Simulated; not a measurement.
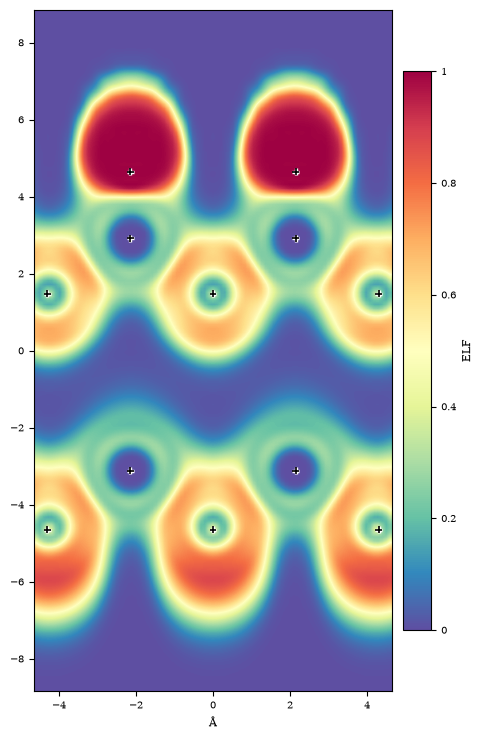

The ELF on a plane through atoms (crosses mark nuclei in the plane).

The calculation used DFT PBEsol, scalar-relativistic, plane waves, PAW.

Candidates:
A. TiGe₂, a = 4.99 Å, b = 8.53 Å, c = 8.73 Å, α = 90.00°, β = 90.00°, γ = 90.00°. Space group Fddd; computed without spin polarisation.
B. In₃As₃H (slab), a = 4.30 Å, b = 4.30 Å, c = 26.61 Å, α = 90.00°, β = 90.00°, γ = 90.00°. Relaxed with some atoms or directions held in place (force components of up to 0.5 eV/Å remain); computed without spin polarisation.

**Which system is this?**

Candidate B: In₃As₃H on the (010) plane of the calculation cell, a cut from vacuum to vacuum, which holds As, In and H. In–H (1.73 Å): the ELF climbs to about 1 towards the hydrogen. In–As (2.59 Å): the ELF is about 0.55 at the midpoint.

Wall time of the runs: PBEsol single point (6 atoms), 3.2 s on 4 threads of AMD EPYC 9R45 (Zen 5); PBEsol relaxation (7 atoms), 2 min on 2 threads of AMD EPYC 7R43 (Zen 3). Each time covers all that its run computed. The hosts were shared, and the program was a development build.
